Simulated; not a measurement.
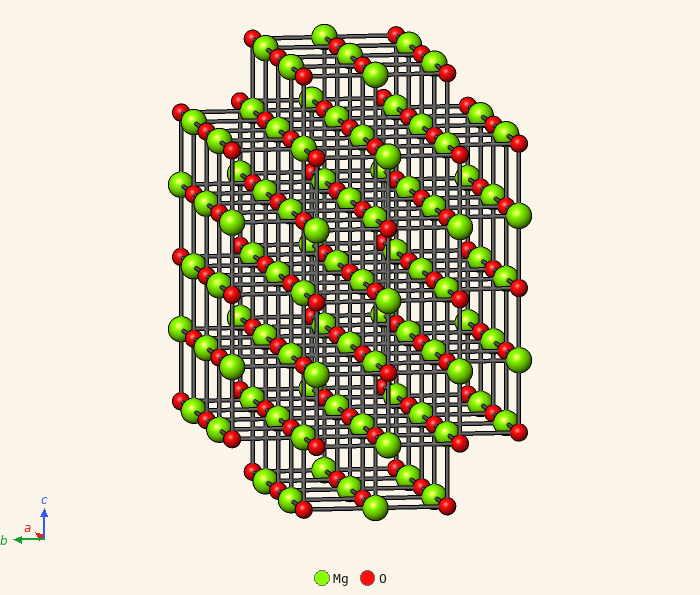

MgO (space group Fm-3m, No. 225). Coordinates: the end point of a relaxation with DFT PBE, scalar-relativistic, plane waves, PAW.

Bonds are taken as Mg–O below 2.4 Å; no other contact counts. The graph is simplified in the usual way: terminal and isolated atoms are pruned, two-connected atoms become edges.

> What kind of net remains, and which atoms are its nodes?

A uninodal 6-connected, three-periodic net: Mg and O are 6-connected nodes.

> Does the net have a name?

It is the pcu net, known from NaCl, ReO3 and the B-X framework of perovskite.

> Is the net interpenetrated?

It is a single net, without interpenetration.

> Give the point symbol of each node (shortest cycle at each angle).

Mg and O: 4¹²·6³.

The PBE cell relaxation behind this (8 atoms in its input) took 7.2 s (wall time) on one thread of Intel Xeon Platinum 8488C (Sapphire Rapids), with a peak memory of 0.41 GiB. The host was shared with other jobs. The program was a development build.
